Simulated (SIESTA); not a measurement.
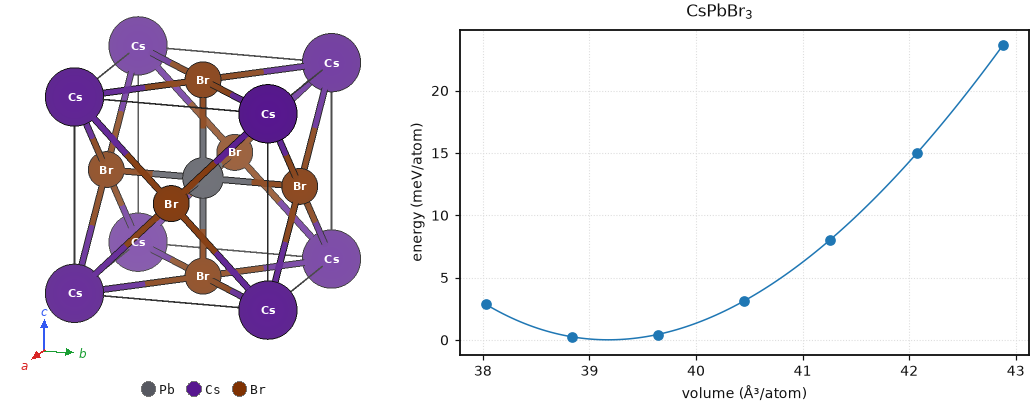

Plotted: energy against volume for CsPbBr₃, space group Pm-3m (No. 221). The conventional cell is drawn beside the plot.

Cell as given: a = 5.870 Å, b = 5.870 Å, c = 5.870 Å, α = 90.00°, β = 90.00°, γ = 90.00°; 5 atoms.

Method: DFT in numerical atomic orbitals with pseudopotentials, no spin polarisation; energies at scaled volumes of the given cell, shape and fractions fixed, counted from the fit's minimum, third-order Birch-Murnaghan fit (SIESTA 5.4.2). Level: LDA.

k mesh 4×4×4; occupations Fermi–Dirac; smearing width 0.05 eV; potentials PseudoDojo 0.4 standard, converted to PSML, two zetas on semicore shells; program settings basis DZP, mesh cutoff 500 Ry.

This calculation gives: equilibrium volume 39.18 Å³/atom and bulk modulus 25.6 GPa.

Now Br is replaced by Cl on all its sites, which gives CsPbCl₃ in the same structure. How do these quantities change?

The equilibrium volume falls from 39.18 to 34.28 Å³/atom (−13 %) and the bulk modulus rises from 25.6 to 29.6 GPa (+16 %).

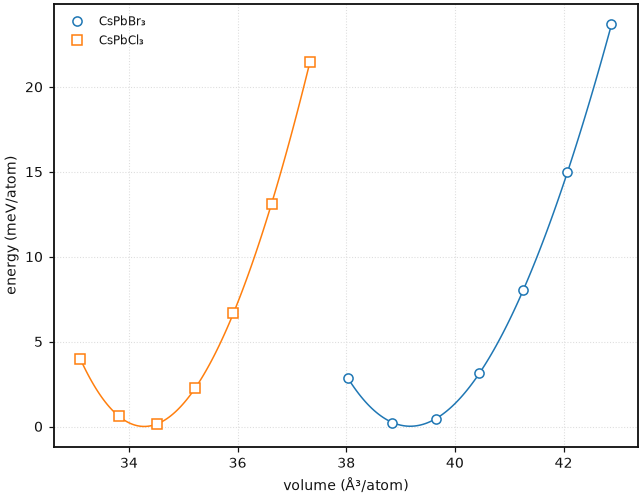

The two results together.

For both, limits of the calculation: mulliken charges mean little with such far-reaching orbitals; spin-orbit coupling left out, heavy elements.

V0 and the bulk modulus come from third-order Birch–Murnaghan fits.

Run times: of two timed runs behind this (LDA equation of state; inputs of 5 atoms), the shorter took 5.5 min of wall time and the longer 7.1 min, on one thread of AMD EPYC 7R43 (Zen 3) or Arm Neoverse V2. The hosts were shared, so the times are rough.
